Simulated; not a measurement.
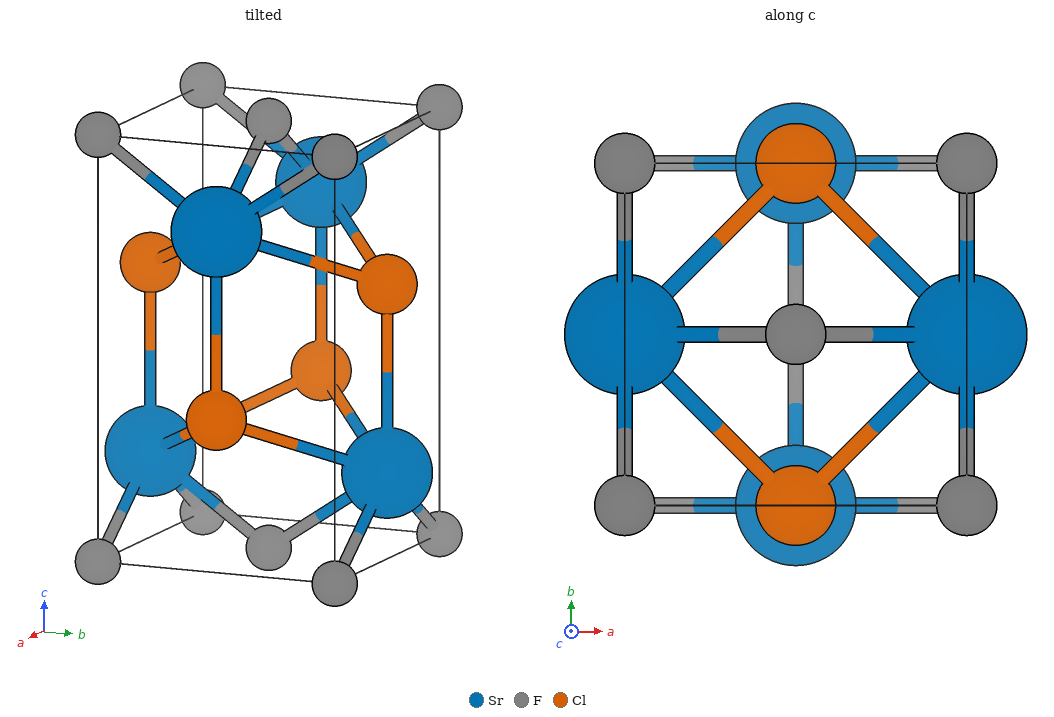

Drawn in the ball-and-stick manner and seen slightly off an axis and along the c axis. The frame is the conventional unit cell; atoms at its boundary are shown with their periodic copies. Cell: a = 4.09 Å, b = 4.09 Å, c = 6.89 Å, α = 90.00°, β = 90.00°, γ = 90.00°.

Provenance: a structure as deposited in the Crystallography Open Database, scaled to 97.3 % of the listed volume; not relaxed. It went into a calculation with the program.

> Characterise what is shown.

This is SrClF. Space group P4/nmm (No. 129), lattice primitive tetragonal. The structure is of the kind named PbFCl type. Cell content 2 Sr, 2 Cl, 2 F; Z = 2. Taking every contact within bonding distance, one finds Sr 9, Cl 5 and F 4.

Computational set-up: DFT, PAW plane waves, PBE, a basis cut at 420 eV, Brillouin-zone sampling on a 6×6×4 mesh, Fermi-Dirac smearing of 0.1 eV, no spin polarisation.

> Is it conducting or gapped at this level?

An insulator at this level, with a gap of 5.90 eV on the k-mesh.

> What net charge does each kind of atom have (Bader)?

Sr +1.64 e; Cl -0.80 e; F -0.84 e.

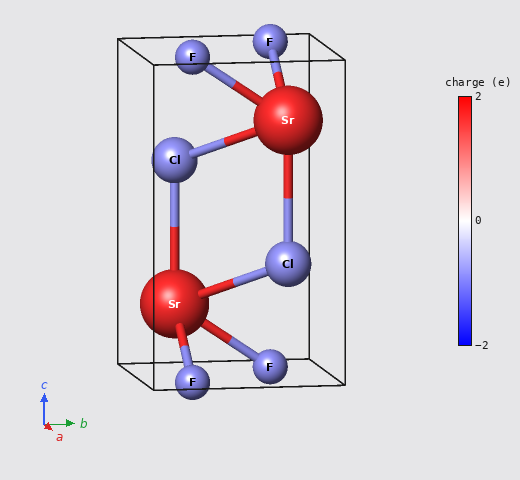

The atoms coloured by those charges. The run's cell of 6 atoms is drawn, so axes and origin can differ from the first picture.

> Can this geometry be taken as optimised?

No. The largest force is 0.14 eV/Å, on Sr. The pressure is 3.5 GPa, so the cell would expand.

The run behind this (6 atoms in its input) took 32 s of wall time on one thread (processor not recorded). The program was a development build.
